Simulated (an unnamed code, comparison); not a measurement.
System: YSi (orthorhombic Cmcm), space group Cmcm (No. 63).

How it was computed, with the unnamed code: density functional and related methods for the ideal system with static nuclei, beside a published experiment.

measurement temperature 300 K; method LDA; wave cutoff 420 eV; k mesh 10x10x12.

The measurement: powder XRD, Rietveld; powder.

Predict the comparison of calculated and measured values of the lattice constant. The cases: a; b; c.

The mean deviation, computed less measured, is −0.09 Å and the mean absolute deviation 0.09 Å; every computed value is too low. The largest miss is that of b: 10.37 computed against 10.53 Å measured. The values, computed (measured): a 4.20 (4.26); b 10.37 (10.53); c 3.78 (3.83).

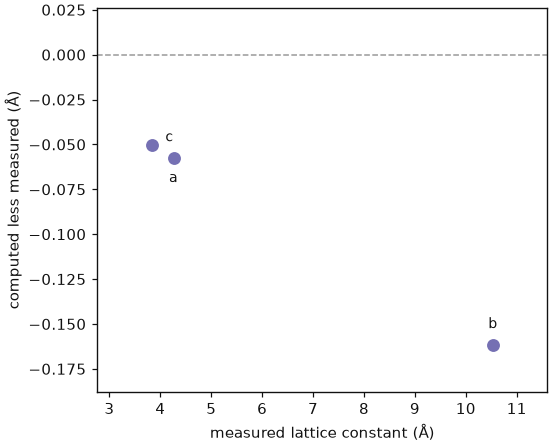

The deviations are plotted against the measured values.

Notes kept with the whole set of runs made for this paper; some concern runs or levels that aren't shown here:
- Plain PBE (with or without D3, U or spin-orbit coupling) is not among the levels shown.
- r2SCAN is not among the levels shown.

Timing: 4 of the runs behind this (unnamed code; inputs of 4 atoms) took 9.5 s to 5.5 min of wall time each, on 2 threads of Intel Xeon at 2.5 GHz (Skylake/Cascade Lake). Among them: LDA single point, 9.5 s; LDA cell relaxation, 5.5 min. This isn't a like-for-like benchmark. The hosts were shared, and the unnamed code was a development build.
